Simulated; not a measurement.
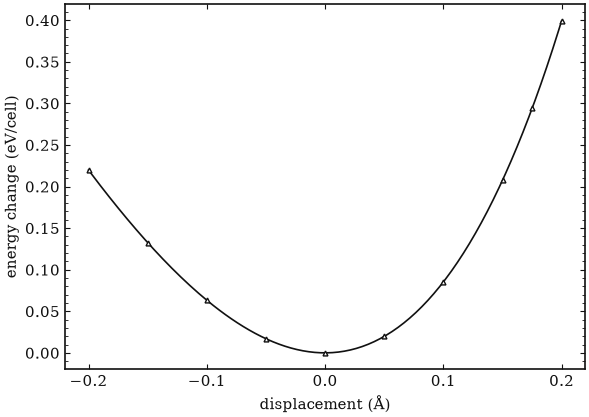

Plotted: energy change against displacement for InGa₃N₄, space group P3m1 (No. 156).

The given structure:
```
CELL_PARAMETERS angstrom
3.26399 0.00000 0.00000
-1.63199 2.82670 0.00000
0.00000 0.00000 10.71344
ATOMIC_POSITIONS crystal
In 0.00000 0.00000 0.99786
Ga 0.66667 0.33333 0.25936
Ga 0.66667 0.33333 0.73802
Ga 0.00000 0.00000 0.49855
N 0.66667 0.33333 0.07984
N 0.66667 0.33333 0.55610
N 0.00000 0.00000 0.31671
N 0.00000 0.00000 0.79536
```

Calculation: all atoms of one element of a crystal moved along a line, all else fixed, by plane-wave density functional theory with PAW datasets, free energies less that of the undisturbed cell, pressure positive in compression; scalar-relativistic. Level: PBEsol, no spin polarisation.

wave cutoff 420 eV; k mesh 12×12×4; occupations Gaussian; smearing width 0.05 eV; k shift (0, 0, 0) (mesh steps); start relaxed; moved element In; direction (0, −0.9064, 0.4224) (Cartesian unit vector).

From this curve and the settings, what does the calculation give for the force along the direction (sum over moved atoms), pressure and gap on the k mesh at the same points?

The force along the direction (sum over moved atoms) falls from 1.89 eV/Å at displacement −0.200 Å to −4.64 eV/Å at 0.200 Å, and changes sign near 0.000 Å. The pressure goes from 0.105 GPa at displacement −0.200 Å to 2.116 GPa at 0.200 Å, not monotonically, with a low of −0.108 GPa at −0.100 Å, and changes sign near −0.161 Å and −0.001 Å. The gap on the k mesh stays open and runs from 0.264 eV at displacement −0.200 Å to 0.858 eV at 0.200 Å.

| displacement (Å) | force along the direction (sum over moved atoms) (eV/Å) | pressure (GPa) | gap on the k mesh (eV) |
| --- | --- | --- | --- |
| −0.200 | 1.89 | 0.105 | 0.264 |
| −0.150 | 1.58 | −0.031 | 0.367 |
| −0.100 | 1.17 | −0.108 | 0.472 |
| −0.050 | 0.66 | −0.106 | 0.578 |
| 0.000 | 0.00 | 0.003 | 0.683 |
| 0.050 | −0.82 | 0.245 | 0.726 |
| 0.100 | −1.84 | 0.653 | 0.769 |
| 0.150 | −3.09 | 1.263 | 0.813 |
| 0.175 | −3.83 | 1.656 | 0.836 |
| 0.200 | −4.64 | 2.116 | 0.858 |

Timing: 10 of the runs behind this (PBEsol single point; inputs of 8 atoms) took 10 to 21 s of wall time each (median 11 s), on 2 threads of AMD EPYC 9R45 (Zen 5) or Arm Neoverse V1. Launch command: `dft run input.yaml --threads 2 --pin off --max-ram 5120MiB --backend cpu --events-out ev --progress --plain --runs-dir out`. The hosts were shared with other jobs. The program was a development build.
